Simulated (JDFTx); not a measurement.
# HfPt: 7 runs along one coordinate

System: HfPt (2 atoms in the cell).
Method: Kohn-Sham DFT of a periodic cell, PBE, PseudoDojo-SR-PBE-0.5-standard, no spin polarisation (JDFTx 1.7.0 (patched build)).

The 7 runs differ only in the geometry, by an even scaling of the cell at fixed fractional positions. The structure derives from an entry of the Crystallography Open Database.

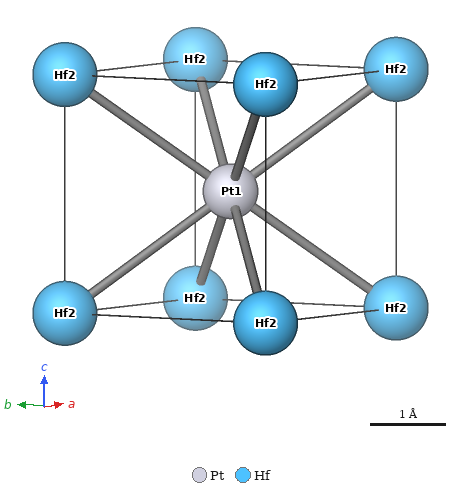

Figure 1. The structure of run 4 (ball-and-stick view of the cell of the calculation, seen at an oblique angle; atoms are numbered from 1 in the order of the input). An atom can appear more than once, as a periodic image.

### Input of run 4
```
lattice \
    6.1038153825     0.0000000000     0.0000000000 \
    0.0000000000     6.1038153825     0.0000000000 \
    0.0000000000     0.0000000000     6.1038153825
coords-type Lattice
ion Pt     0.5000000000     0.5000000000     0.5000000000 1
ion Hf     0.0000000000     0.0000000000     0.0000000000 1

ion-species pseudo/Pt.upf
ion-species pseudo/Hf.upf
elec-cutoff 42 336
elec-ex-corr gga-PBE
kpoint-folding 8 8 8
elec-smearing Fermi 0.0018374661
elec-n-bands 22
electronic-SCF nIterations 100 energyDiffThreshold 1e-09
electronic-minimize nIterations 30 energyDiffThreshold 1e-7
forces-output-coords Cartesian

dump-name run.$VAR
dump End Ecomponents EigStats BandEigs Kpoints Forces Stress
```

Command:
```bash
jdftx -c 1 -i HfPt.in -o HfPt.out
```

Lattice vectors (Å) and fractional positions of run 4:
```
   3.230000    0.000000    0.000000
   0.000000    3.230000    0.000000
   0.000000    0.000000    3.230000
Pt  0.500000  0.500000  0.500000
Hf  0.000000  0.000000  0.000000
```

Run 6 differs from it as follows:
```diff
-    6.1038153825     0.0000000000     0.0000000000 \
-    0.0000000000     6.1038153825     0.0000000000 \
-    0.0000000000     0.0000000000     6.1038153825
+    6.1841379539     0.0000000000     0.0000000000 \
+    0.0000000000     6.1841379539     0.0000000000 \
+    0.0000000000     0.0000000000     6.1841379539
```

### Results, with one run withheld

| run | volume per atom (Å³) | free energy per atom, from the lowest run given (meV) | pressure (GPa) |
| --- | --- | --- | --- |
| 1 | 15.838 | 276.18 | 39.57 |
| 2 | 16.175 | 200.16 | 32.80 |
| 3 | 16.512 | 137.68 | 26.69 |
| 4 | 16.849 | 87.47 | 21.12 |
| 5 | 17.186 | 48.44 | 16.05 |
| 6 | 17.523 | ? | ? |
| 7 | 17.860 | 0.00 | 7.23 |

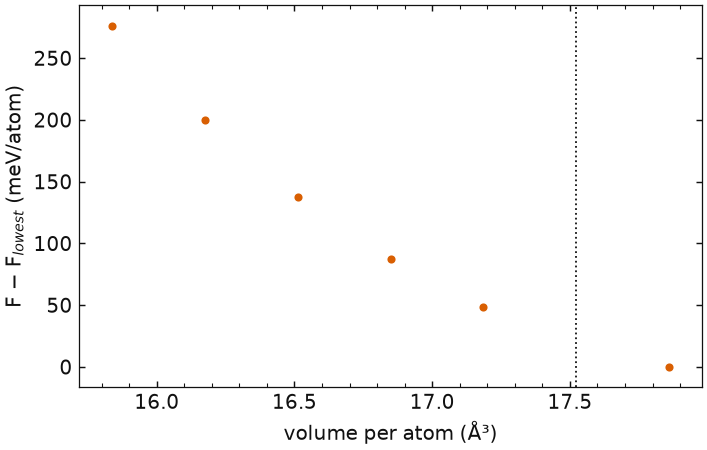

Figure 2. Free energy per atom of the runs given; the dotted line marks run 6.

What should run 6 give?

A cubic polynomial in V^(−2/3) (the Birch–Murnaghan form), fitted to the 6 runs given, misses them by at most 0.01 meV per atom. With x = V^(−2/3) − 0.15297 Å⁻², it reads F = 106.12 + 23824 x + 1.1768e+06 x² + 1.2373e+05 x³ (meV per atom). At run 6 it gives 19.58 meV per atom, and the run itself gives 19.58. The slope of the fit gives a pressure −dF/dV of 11.45 GPa there, and the run prints 11.44 GPa. The fit has no minimum inside this range.

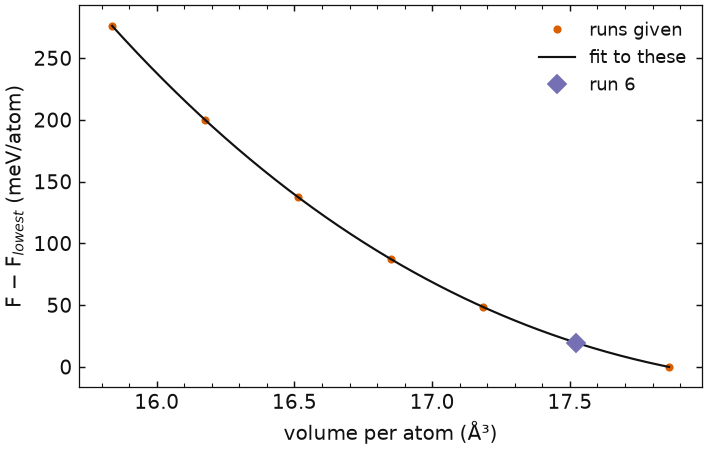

Figure 3. The fit and the withheld run.

### Some lines of the output (run 6)
```
[...]
unit cell volume = 236.503
     Etot =     -171.3255174983783320
        F =     -171.3260192542597338
	HOMO-LUMO gap: +0.003921
	Optical gap  : +0.016298 at state 17 ( [ +0.125000 +0.125000 +0.375000 ] spin 0 )
```

Notes: Spin–orbit coupling is left out, which matters for Hf and Pt.

Time and hardware: 7 timed runs behind this (PBE equation of state; inputs of 2 atoms) took 54 to 66 s of wall time each (median 56 s), on one thread of Intel Xeon 6975P-C (Granite Rapids). The hosts were shared, so the times are rough.
